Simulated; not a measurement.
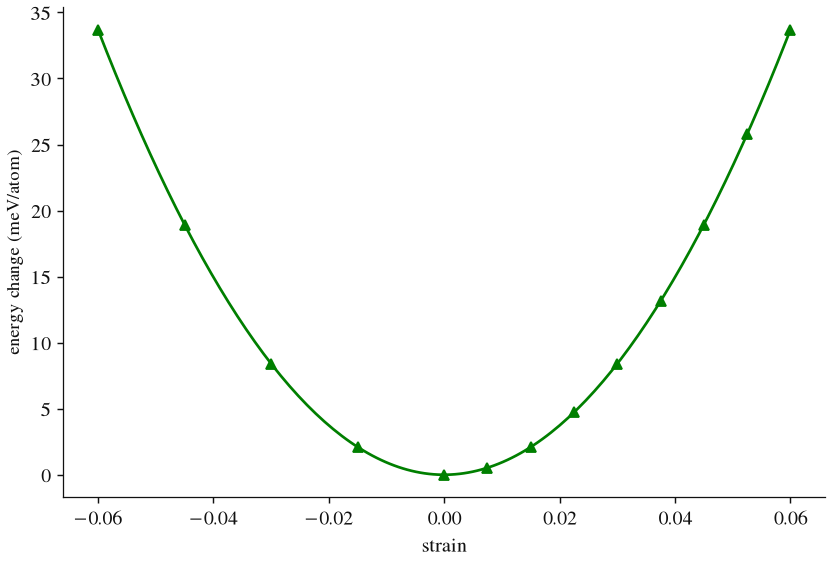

The picture above shows the energy change against strain for WS₂, space group P6_3/mmc (No. 194).

Structure:
```
CELL_PARAMETERS angstrom
3.11473 0.00000 0.00000
-1.55736 2.69743 0.00000
0.00000 0.00000 11.77225
ATOMIC_POSITIONS crystal
W 0.33333 0.66667 0.25000
W 0.66667 0.33333 0.75000
S 0.33333 0.66667 0.61645
S 0.66667 0.33333 0.11645
S 0.33333 0.66667 0.88355
S 0.66667 0.33333 0.38355
```

How it was computed, with an electronic-structure code: homogeneous strain of a crystal along one Voigt pattern with engineering shear, fractional coordinates fixed, by plane-wave density functional theory with PAW datasets, free energies less that of the undisturbed cell, pressure positive in compression; scalar-relativistic. Level: PBEsol with D3(BJ), no spin polarisation.

- wave cutoff: 420 eV
- k mesh: 12×12×4
- occupations: Gaussian
- smearing width: 0.05 eV
- k shift: (0, 0, 0) (mesh steps)
- start: relaxed
- strain pattern: (0, 0, 0, 1, 0, 0) (xx yy zz yz xz xy with engineering shear)

The points at strain −0.045, −0.015, 0.03 and 0.06 follow from computed ones by symmetry.

From this curve and the settings, what does the calculation give for the tensile stress summed over the strain pattern, pressure and gap on the k mesh at the same points?

The tensile stress summed over the strain pattern rises from −10.9 GPa at strain −0.0600 to 10.9 GPa at 0.0600, and changes sign near 0.000. The pressure goes from 0.930 GPa at strain −0.0600 to 0.930 GPa at 0.0600, not monotonically, with a low of 0.003 GPa at 0.0000. The gap on the k mesh stays open and runs from 0.632 eV at strain −0.0600 to 0.632 eV at 0.0600, with its largest value, 0.658 eV, at 0.0000.

| strain | tensile stress summed over the strain pattern (GPa) | pressure (GPa) | gap on the k mesh (eV) |
| --- | --- | --- | --- |
| −0.0600 | −10.9 | 0.930 | 0.632 |
| −0.0450 | −8.2 | 0.524 | 0.644 |
| −0.0300 | −5.4 | 0.234 | 0.652 |
| −0.0150 | −2.7 | 0.061 | 0.656 |
| 0.0000 | 0.0 | 0.003 | 0.658 |
| 0.0075 | 1.4 | 0.017 | 0.658 |
| 0.0150 | 2.7 | 0.061 | 0.656 |
| 0.0225 | 4.1 | 0.133 | 0.654 |
| 0.0300 | 5.4 | 0.234 | 0.652 |
| 0.0375 | 6.8 | 0.365 | 0.648 |
| 0.0450 | 8.2 | 0.524 | 0.644 |
| 0.0525 | 9.5 | 0.712 | 0.638 |
| 0.0600 | 10.9 | 0.930 | 0.632 |

Time and hardware: 9 of the runs behind this (PBEsol+D3(BJ) single point; inputs of 6 atoms) took 11 to 26 s of wall time each (median 24 s), on one thread of Intel Xeon Platinum 8259CL (Skylake/Cascade Lake). Launch command: `dft run input.yaml --threads 1 --pin off --max-ram 2560MiB --backend cpu --events-out ev --progress --plain --runs-dir out`. The hosts were shared with other jobs. The program was a development build.
